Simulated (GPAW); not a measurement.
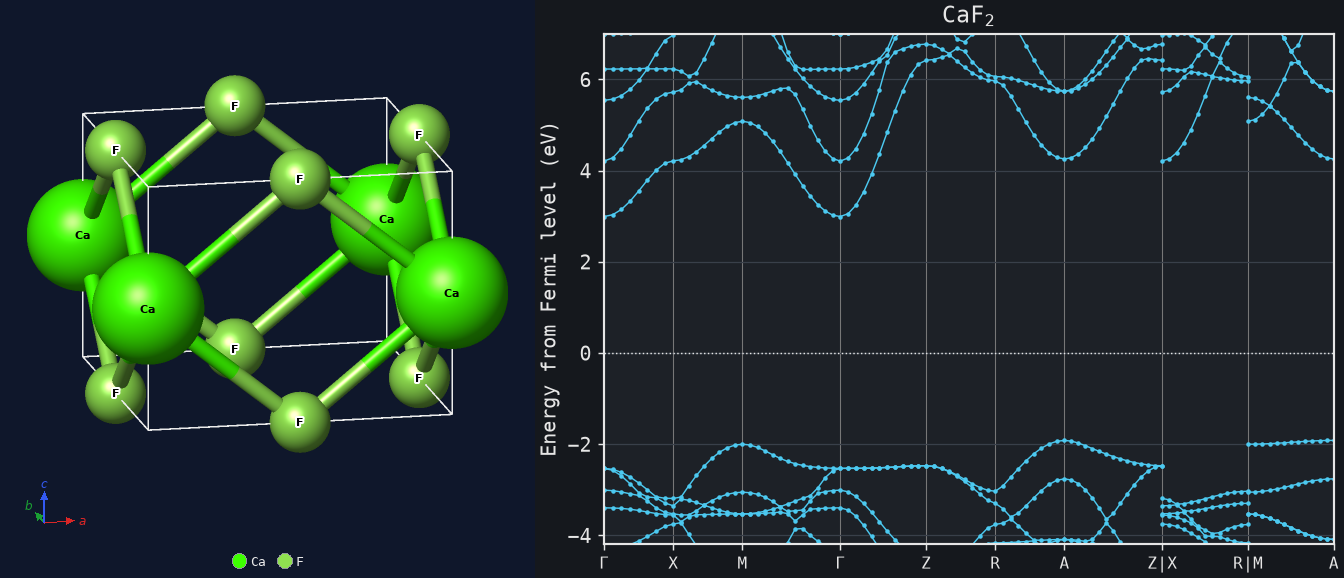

Band structure, beside the structure. Energies are counted from the Fermi level.

System: CaF₂, space group P4/mmm, 3 atoms in the cell; a = 3.750 Å, c = 3.023 Å (tetragonal axes).

GPAW 26.7.0; LDA, the program's PAW data sets (release 1.2.1) made for this functional, no spin polarisation, no spin-orbit coupling, 6×6×7 k mesh, 800 eV cutoff, Fermi-Dirac smearing of 0.05 eV.

### What does the band structure say about the gap?

The bands leave a gap. The gap along this path is 4.91 eV and indirect, from the valence-band top at A to the conduction-band bottom at Γ; the smallest direct gap is 5.52 eV, at Γ. At M the top valence band lies only 0.08 eV lower.

### How much do the top valence band and the lowest conduction band disperse along the path?

The top valence band spans 1.4 eV and the lowest conduction band 3.5 eV.

LDA, GGA and most meta-GGA functionals understate gaps. The cell is at −9 GPa in this functional. The usual form of CaF2 is fluorite.

The LDA band structure behind this (3 atoms in its input) took 2.9 min on one thread of Intel Xeon at 2.5 GHz (Skylake/Cascade Lake). The host was shared, so the time is rough.
